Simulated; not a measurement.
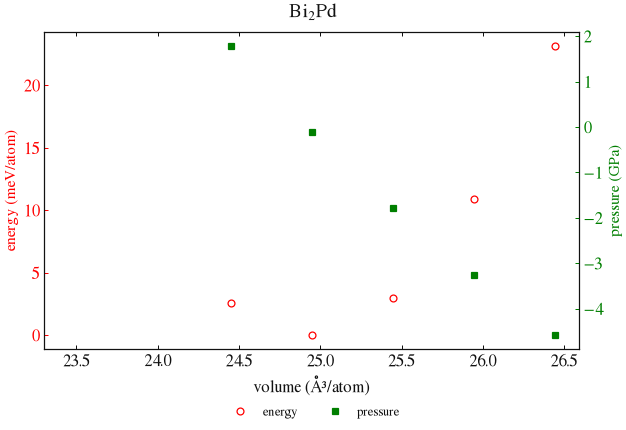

The picture above shows the energy and pressure against volume for Bi₂Pd, space group C2/m (No. 12).

Cell as given: a = 6.715 Å, b = 6.715 Å, c = 5.665 Å, α = 101.92°, β = 101.92°, γ = 36.90°; 6 atoms.

Method: plane-wave DFT, no spin polarisation; energies at scaled volumes of the given cell, shape and fractions fixed, counted from the fit's minimum, third-order Birch-Murnaghan fit. Level: PBEsol.

k mesh 7×7×5; occupations Fermi–Dirac; smearing width 0.05 eV; potentials built-in PAW; wave cutoff 420 eV; density cutoff 1680 eV.

The points at volume 23.45 Å³/atom and 23.95 Å³/atom are left out of the plot. What values does the calculation give there?

```csv
volume (Å³/atom),energy (meV/atom),pressure (GPa)
23.45,27.14,6.29
23.95,11.34,3.90
```

Caveats: spin-orbit coupling left out, heavy elements; the atomic fractions, and in a volume scan the shape, are frozen while scaling, which makes layered, chain and framework solids too stiff.

Time and hardware: a run of the PBEsol equation of state behind this (6 atoms in its input) needed 2.6 min of wall time on one thread of Intel Xeon at 2.3 GHz. The host was shared, and the program was a development build.
